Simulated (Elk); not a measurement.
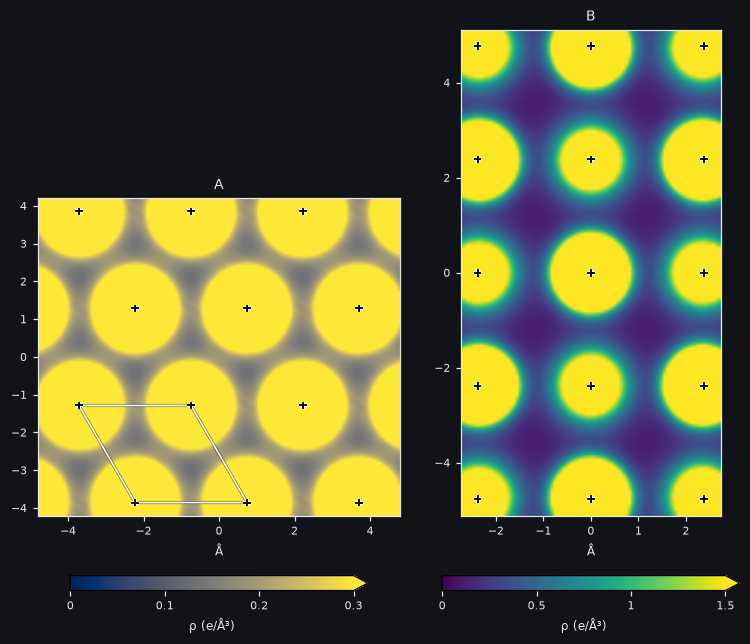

The electron density of 2 systems, each on a plane through atoms (crosses mark nuclei in the plane).

Computed with DFT, PBE, all-electron APW+lo, Dirac cores, scalar-relativistic bands in Elk.

System 1: Ag, the (001) plane of the conventional cell. Space group P6₃/mmc.

```yaml
crystal:
  lattice:
    - [2.96856, 0.00000, 0.00000]
    - [-1.48428, 2.57085, 0.00000]
    - [0.00000, 0.00000, 4.85303]
  atoms:
    - { symbol: Ag, position: [0.33333, 0.66667, 0.25000] }
    - { symbol: Ag, position: [0.66667, 0.33333, 0.75000] }
```

System 2: LuN, the (010) plane of the conventional cell. Space group Fm-3m.

```xyz
8
Lattice="4.7660 0.0000 0.0000 0.0000 4.7660 0.0000 0.0000 0.0000 4.7660" Properties=species:S:1:pos:R:3 pbc="T T T"
Lu    0.0000    0.0000    0.0000
Lu    2.3830    2.3830    0.0000
Lu    2.3830    0.0000    2.3830
Lu    0.0000    2.3830    2.3830
N     2.3830    0.0000    0.0000
N     0.0000    2.3830    0.0000
N     0.0000    0.0000    2.3830
N     2.3830    2.3830    2.3830
```

Match each panel to its system.

Panel A is system 1, Ag: the plane holds Ag. Ag–Ag (2.97 Å): ρ is about 0.19 e/Å³ halfway. Panel B is system 2, LuN: the plane holds Lu and N. Lu–N (2.38 Å): the density is about 0.37 e/Å³ at the midpoint.

Time and hardware: of two timed runs behind this (inputs of 2 atoms), the shorter took 57 s of wall time and the longer 90 s, on one thread (processor not recorded). Launch command: `OMP_NUM_THREADS=1 elk`.
